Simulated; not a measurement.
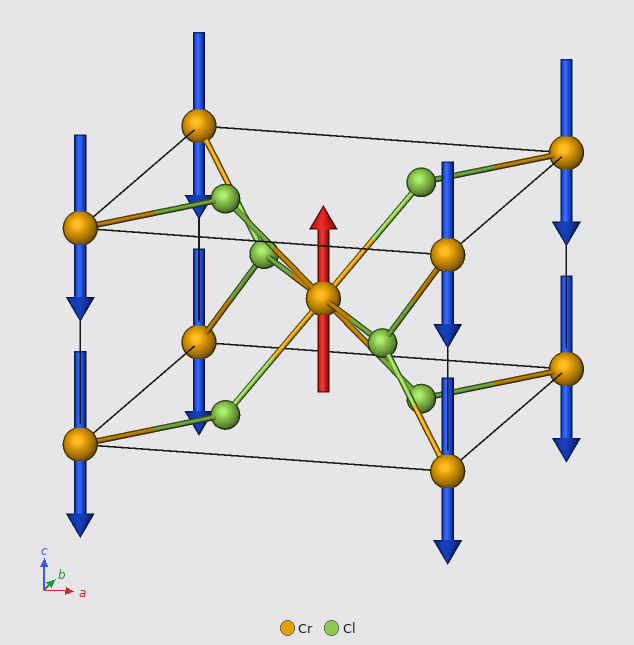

A ball-and-stick rendering, viewed slightly off an axis. The simulation cell is drawn as a box. Arrows are the site magnetic moments above 0.25 μB (those induced on non-metal atoms are left out); longer means larger, and red and blue are up and down (without spin-orbit coupling the axis itself is arbitrary).

This is the lowest state found for CrCl2. Calculation details: DFT, PAW plane waves, HSE06; a basis cut at 420 eV, k-grid 2×2×3, cold smearing of 0.022 eV, collinear spins.

> Describe the spin arrangement.

Antiferromagnetic (within this cell). Site moments: 1 Cr +3.4 μB and 1 Cr −3.4 μB. The net spin moment of the whole cell is 0.0 μB.

About the cell: it is a structure as deposited in the Crystallography Open Database, scaled to 100.3 % of the listed volume, and it is unrelaxed. A calculation with the program used it as input.

The run behind this (6 atoms in its input) took 3.7 min of wall time on 2 threads (processor not recorded). The program was a development build.
